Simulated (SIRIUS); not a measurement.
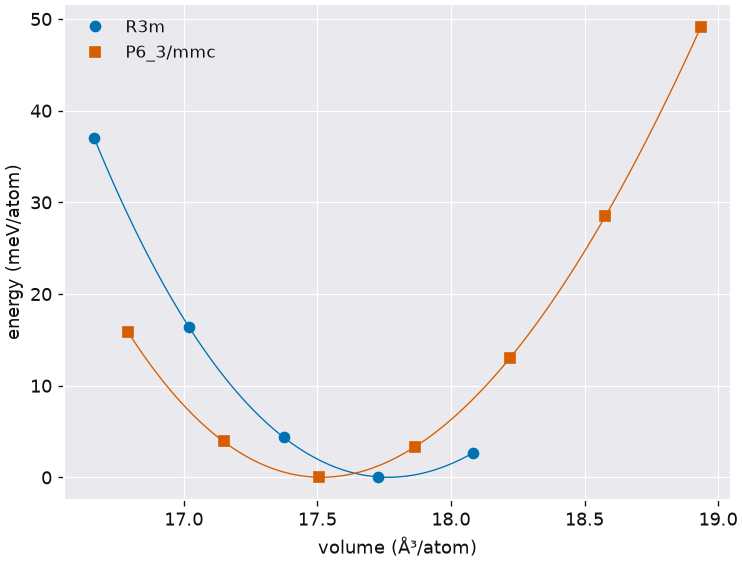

The plot gives the computed energy against volume, with one curve for each structure, for MoS₂. Each energy curve has its own zero, so the curves don't rank the structures.

Method: all-electron LAPW DFT, no spin polarisation; energies at scaled volumes of the given cell, shape and fractions fixed, counted from the fit's minimum, third-order Birch-Murnaghan fit (SIRIUS 7.12.0). Level: PBEsol.

- occupations: Fermi–Dirac
- smearing width: 0.05 eV
- potentials: all electron FP LAPW

Settings that differ: R3m: k mesh 10×10×10; P6_3/mmc: k mesh 10×10×3.

Tabulate the plotted points.

R3m:
```tsv
volume (Å³/atom)	energy (meV/atom)
16.66	37.05
17.02	16.41
17.37	4.40
17.73	0.02
18.08	2.65
```

P6_3/mmc:
```tsv
volume (Å³/atom)	energy (meV/atom)
16.79	15.80
17.15	3.92
17.51	-0.01
17.86	3.29
18.22	13.00
18.58	28.54
18.94	49.13
```

Note: the atomic fractions, and in a volume scan the shape, are frozen while scaling, which makes layered, chain and framework solids too stiff.

Time and hardware: of two timed runs behind this (PBEsol equation of state; inputs of 3 to 6 atoms), the shorter took 24 min of wall time and the longer 51 min, on 1 to 2 threads of Arm Neoverse V2 or Intel Xeon at 2.5 GHz (Skylake/Cascade Lake). The hosts were shared with other jobs.
